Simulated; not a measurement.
**Si: single-point calculation**

Si (P6₃/mmc, 2 atoms in the cell), computed with DFT r2SCAN, scalar-relativistic, plane waves, PAW, no spin polarisation.

The structure derives from a Materials Project entry. It belongs to a series of runs on one base structure; here: strain -0.0600 x Voigt [1, 1, 0, 0, 0, 0], atoms carried along. Figures and captions count atoms from 1; the log counts them from 0 in places.

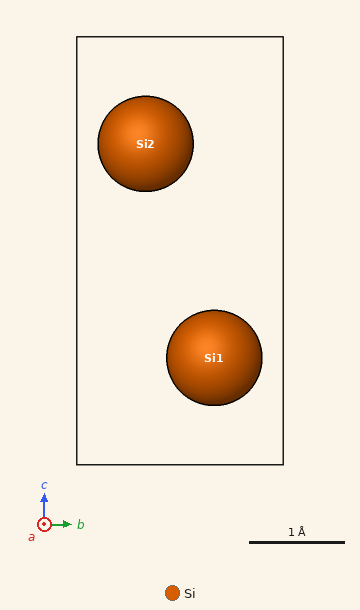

Fig. 1: The input geometry (ball-and-stick view of the cell of the calculation, along the a axis; atoms are numbered from 1 in the order of the input). An atom can appear more than once, as a periodic image.

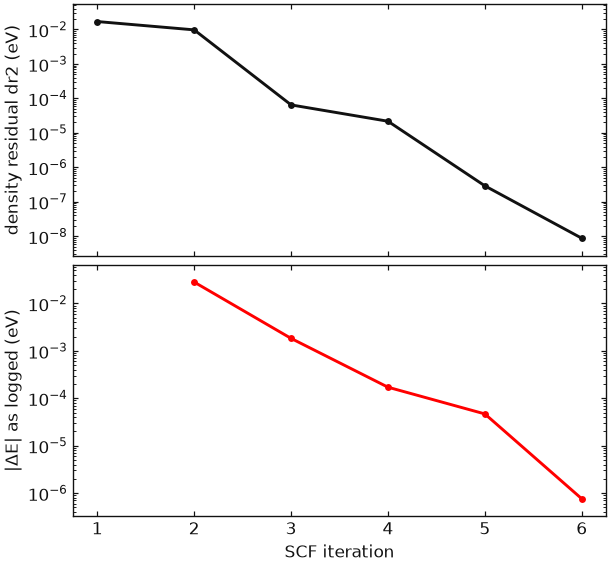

Fig. 2: Convergence of the self-consistent field: density residual dr2 and size of the energy change against the SCF iteration. The residual falls at every step.

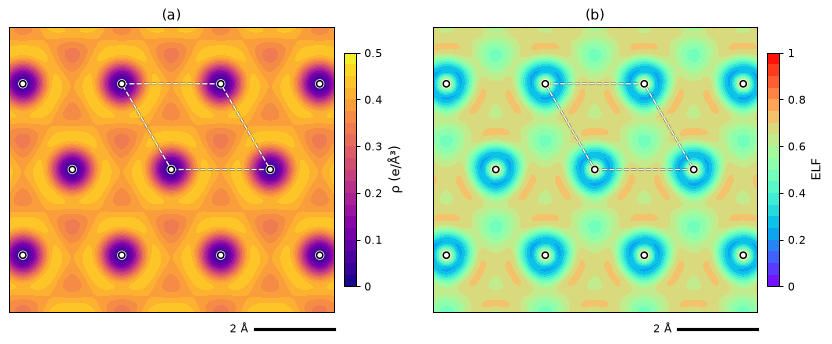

Fig. 3: (a) valence pseudo-density; (b) electron localisation function on the (001) plane of the conventional cell. Circles mark the nuclei in the plane (Si). The section cuts through Si sites. Si–Si (2.51 Å): ρ is about 0.4 e/Å³ halfway, a local maximum along the line; the ELF peaks at about 0.70 between the atoms. Away from the nuclei the density in this plane falls to 0.34 e/Å³ at its lowest. The fields are those of the smooth PAW valence density.

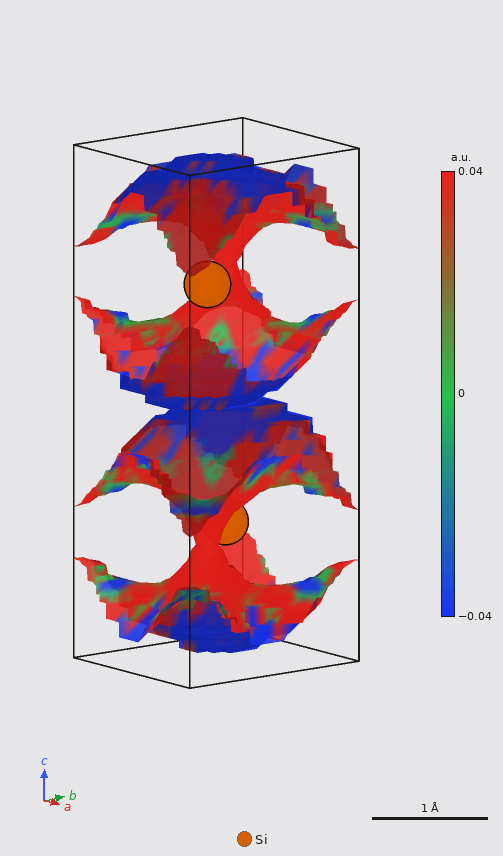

Fig. 4: Non-covalent interaction (NCI) plot: the surface where the reduced density gradient is 0.4, for densities under 0.05 a.u., coloured by sign(λ₂)ρ; seen slightly off an axis. The outline is the cell set on symmetry axes.

These pictures come from the run below.

The input:
```yaml
crystal:
  lattice:
    - [2.5056428588, 0.0, 0.0]
    - [-1.2528214294, 2.1699503686, 0.0]
    - [0.0, 0.0, 4.50626927]
  atoms:
    - { symbol: Si, position: [0.3333333333, 0.6666666667, 0.25] }
    - { symbol: Si, position: [0.6666666667, 0.3333333333, 0.75] }
basis:
  ecutwfc: 500
kpoints:
  mp_grid: { grid: [24, 24, 10] }
hamiltonian:
  xc: r2scan
scf:
  occupations: { method: gaussian, width: 0.15 }
output:
  forces: true
  stress: true
  eigenvalues: true
  write_density: true
  write_potential: true
  elf: true
  volumetric_format: npy
```

Launch command:
```bash
dft run input.yaml --threads 1 --pin off --max-ram 2560MiB --backend cpu --events-out ev --progress --plain --runs-dir out
```

What the program printed:
```
Engine: dft, x86_64-unknown-linux-gnu
Pseudopotentials: kind: paw
Pseudopotential: Si, paw, valence charge 4, recommended cutoff 500 eV (meta_gga), Si.paw
Functional definition: r2SCAN
  parameter k0 = 0.174
  parameter k1 = 0.065
  parameter a1 = 4.9479
  exchange = r2scan_x(k0 = k0, k1 = k1, a1 = a1)
  correlation = r2scan_c
Crystal: 2 atoms, lattice volume = 24.501 Å³
Basis set: ecut = 500 eV, 635 PW (Γ), exchange–correlation on 80×80×144 points (64 copies of the dense FFT grid, shifted against one another)
Bands: 8, of which v1, the nominal top of the filled ones, is band 4 counted from 1 (3 counted from 0)
Symmetry: 24 space group operations
Space group: P63/mmc (ITA 194), of the structure as read, at distance tolerance 2.9e-5 Å
k-points: 366 of 5760
Non-local potential: Si, projectors of the file, l = 0: 2, l = 1: 2, l = 2: 2
PAW form: soft (Blöchl's): semilocal exchange-correlation on the pseudo side does not see the compensation charge
PAW frozen core: Si, regenerated for the run's functional (the file was generated under x = pbe(κ = 0.804, μ = 0.2195149727645171), c = pbe(β = 0.06672455060314922))
PAW one-centre angular grid: Si, 302 points (default); XC on 160 Gauss nodes
Initial density: superposition of atomic densities (neutral atoms: chi_scale 0, normalization atom), corrected by the library's trained network
Initial wavefunctions: pseudopotential atomic-orbital guess
Functional: x = r2scan, c = r2scan; τ floored in thin density (d = 2e-4 eV/Å³)
SCF iter   1: F=—  HF=-1276.593203 eV  |F-HF|=—  |Δ(HF+E_count)|=         —  Δρ=9.16e-3  dr2=1.70e-2  dr2_τ=1.99e-2  ethr=1.77e-3  ⟨swp⟩=5.1  Hψ=23473  notcnv=0
preconditioner: auto → none  [metal: Δε(μ)=0.023 eV  Ē_g=12.061 eV  σ=0.150 eV  W_gap=0.09  n_scr=2 (ndim 8)  ℏωp=21.2 eV  f_vac=0.000  D(μ)=0.57/eV (n_scr^D=2)  sad-step TF]
SCF iter   2: F=—  HF=-1276.621394 eV  |F-HF|=—  |Δ(HF+E_count)|=   2.82e-2  Δρ=6.92e-3  dr2=9.75e-3  dr2_τ=1.16e-5  ethr=2.13e-4  ⟨swp⟩=2.8  Hψ=8278  notcnv=0  defer=94
SCF iter   3: F=—  HF=-1276.619563 eV  |F-HF|=—  |Δ(HF+E_count)|=   1.83e-3  Δρ=6.47e-4  dr2=6.47e-5  dr2_τ=8.75e-6  ethr=1.22e-4  ⟨swp⟩=2.0  Hψ=4068  notcnv=0  defer=94
SCF iter   4: F=—  HF=-1276.619734 eV  |F-HF|=—  |Δ(HF+E_count)|=   1.71e-4  Δρ=4.02e-4  dr2=2.17e-5  dr2_τ=4.45e-7  ethr=8.08e-7  ⟨swp⟩=2.0  Hψ=4290  notcnv=0  defer=94
SCF iter   5: F=—  HF=-1276.619781 eV  |F-HF|=—  |Δ(HF+E_count)|=   4.67e-5  Δρ=4.69e-5  dr2=2.89e-7  dr2_τ=7.53e-9  ethr=2.72e-7  ⟨swp⟩=2.0  Hψ=4286  notcnv=0  defer=94
SCF iter   6: F=-1276.619782 eV  HF=-1276.619782 eV  |F-HF|=2.02e-10  |Δ(HF+E_count)|=   7.58e-7  Δρ=6.24e-6  dr2=8.72e-9  dr2_τ=3.12e-10  ethr=1.25e-9  ⟨swp⟩=10.9  Hψ=22594  notcnv=0
SCF 1 converged in 6 iterations: F = -1276.619782 eV  dr2 = 8.72e-9
  greatest PAW one-centre occupation: 0.660 electrons in one spin orbital (limit 2), on the Si atom at site 1 (counted from 0), in its partial waves of l = 0
SCF converged after 6 iterations
Free energy (F): -1276.619782 eV
Harris-Foulkes:  -1276.619782 eV  (|F-HF|=2.02e-10)
Internal energy: -1276.613490 eV  (E = F + TS)
E sigma→0 (E₀):  -1276.616636 eV
Entropy (-TS):   -0.006292 eV (-3.146 meV/atom)
Fermi energy:    13.224238 eV
--- Per-component energies (eV) ---
  E_band       = 51.673336
  E_kinetic    = 90.013944
  E_local      = 18.290834  (includes V_loc(G=0)·N_el)
  E_nonlocal   = 48.453825
  E_hartree    = 0.629443
  E_xc         = -107.251607
  E_vxc        = -106.566027  (∫ρ·V_xc dr)
  E_paw        = -1038.353240  (= ΣΔE_a)
  E_vpaw       = -4.413493  (= ΣTr[D̂ρ^β])
  E_aug_tail   = 0.000009  (compensation charges beyond the density's cutoff)
  E_vtau       = 4.635295  (kinetic-family band-sum trace: ∫τ·v_τ [+ j·A + Jᵃ·Aᵃ] dr)
  E_ewald      = -288.243832
  E_core_change = -0.152866  (= ΣΔE_core)
  E_smearing   = -0.006292  (= −TS)
  E_closure    = -0.000000  (closes the sum)
  Σ components = -1276.619782   (vs F -1276.619782, Δ=0.00e0)
--- Forces (eV/Å), atoms counted from 1 ---
  atom   1  Si    -0.00000000     0.00000000     0.00000000
  atom   2  Si     0.00000000    -0.00000000     0.00000000
  max |Σ_I F_I| component: 9.25e-17 eV/Å
--- Stress (GPa, compression-positive) ---
       17.131149      -0.000000       0.000000
        0.000000      17.131149      -0.000000
        0.000000      -0.000000       9.528257
  P = ⅓ Tr σ = 14.5969 GPa (145.969 kbar)
--- Band table (eV; the first three rows and the last of 366) ---
  k-point 0: bands = ["-3.8501", "3.1478", "4.0703", "23.8437", "24.2470", "25.4211", "25.4211", "25.8812"]
  k-point 1: bands = ["-3.7744", "2.1426", "5.2120", "21.6714", "25.4805", "25.4805", "25.9437", "25.9437"]
  k-point 2: bands = ["-3.5476", "0.9211", "6.8426", "19.2999", "25.6582", "25.6582", "26.1295", "26.1295"]
  k-point 365: bands = ["7.6908", "7.6908", "8.6024", "8.6024", "9.5847", "9.5847", "21.1426", "21.1426"]
```

Key numbers:

- outcome: converged
- space group (tolerance 0.01 Å): P6₃/mmc (194)
- electrons treated: 8
- free energy: −1276.6198 eV
- Fermi energy: 13.224 eV
- gap on the k-point mesh: none (metallic)
- pressure: 14.60 GPa
- largest force (length of the vector): under 0.001 eV/Å
- hardware: 1 thread of Intel Xeon @ 2.70GHz, 189 GiB of memory available, shared host
- wall time: 9.3 s
- peak memory: 0.46 GiB

The cell is under a pressure of 14.6 GPa at this level, so it is not at its volume of zero pressure.
